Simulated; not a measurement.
## Electronic structure of NbC in real space

Input file:

```
crystal:
  lattice:
    - [0.0, 2.219879929, 2.219879929]
    - [2.219879929, 0.0, 2.219879929]
    - [2.219879929, 2.219879929, 0.0]
  atoms:
    - { symbol: Nb, position: [0.0, 0.0, 0.0] }
    - { symbol: C, position: [0.5, 0.5, 0.5] }
basis:
  ecutwfc: 420
kpoints:
  mp_grid: { grid: [22, 22, 22] }
hamiltonian:
  xc: pbe
scf:
  occupations: { method: gaussian, width: 0.1 }
output:
  forces: true
  stress: true
  eigenvalues: true
  write_density: true
  write_potential: true
  elf: true
  volumetric_format: npy
```

Command:

```sh
dft run input.yaml --threads 1 --pin off --max-ram 2560MiB --backend cpu --events-out ev --progress --plain --runs-dir out
```

Below, planes, directions and counts refer to the conventional cell (a = 4.44 Å, b = 4.44 Å, c = 4.44 Å, α = 90.00°, β = 90.00°, γ = 90.00°).

Space group Fm-3m; a structure taken from a database or generated by program, which may or may not match a known phase; changed on purpose from its base cell (volume × 0.97); computed pressure about 10 GPa in this cell; computed without spin polarisation.

Level of theory: DFT PBE, scalar-relativistic, plane waves, PAW.

The density is the valence pseudo-density of a PAW calculation; it isn't the true density close to the nuclei.

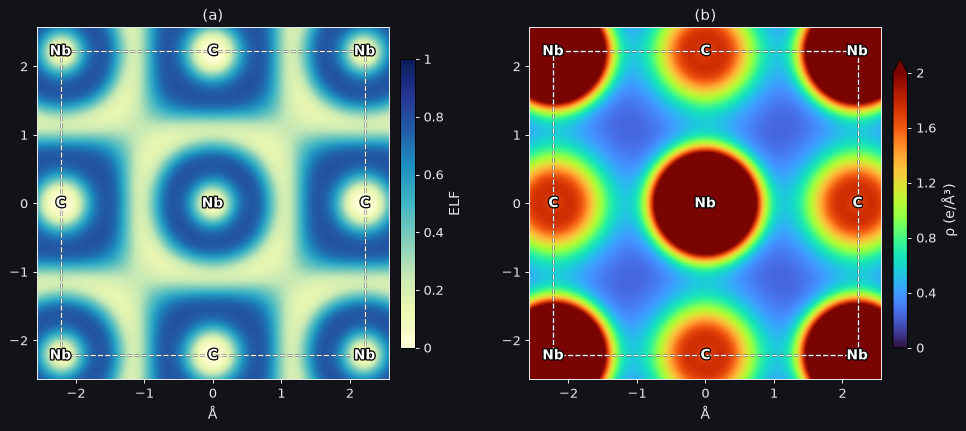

Figure 1. (a) electron localisation function; (b) valence pseudo-density on the (001) plane of the conventional cell.

> Describe what can be read from this map.

- The plane passes through Nb and C nuclei.
- Nb–C (2.22 Å): ρ is about 0.58 e/Å³ halfway; the ELF peaks at about 0.75 in the valence shell of C, 0.7 Å from its nucleus, and is about 0.25 at the midpoint.
- Between the atoms the lowest density in this plane is 0.24 e/Å³.
- The features right at Nb lie inside the PAW spheres, where the map follows smoothed inner orbitals and isn't to be read closely.

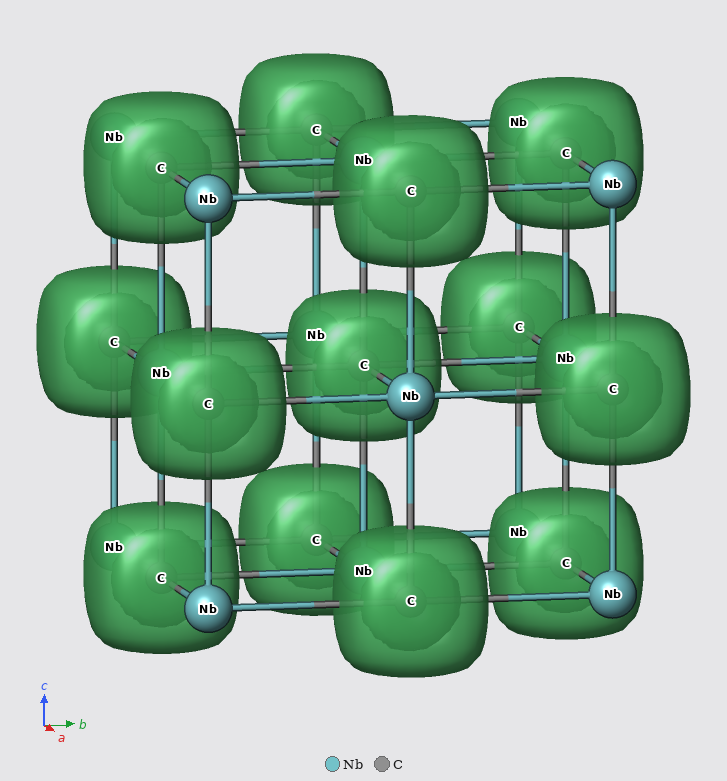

Figure 2. Isosurface of the ELF at 0.7 (green), seen slightly off an axis. Only the valence region is drawn (cores and ρ < 0.01 e/Å³ removed). Sticks mark near contacts.

> What do the ELF domains correspond to?

The surface consists of four regions wrapped around C (the valence shell of each), counted in one cell of 8 atoms. Regions shared between cells count once.

> Does the calculation make it a metal, or give it a gap?

It is gapless in this calculation (a metal or semimetal).

Cost: the PBE single point behind this (2 atoms in its input) took 6.1 s on one thread of Intel Xeon at 2.7 GHz, with a peak memory of 0.4 GiB. The host was shared, and the program was a development build.
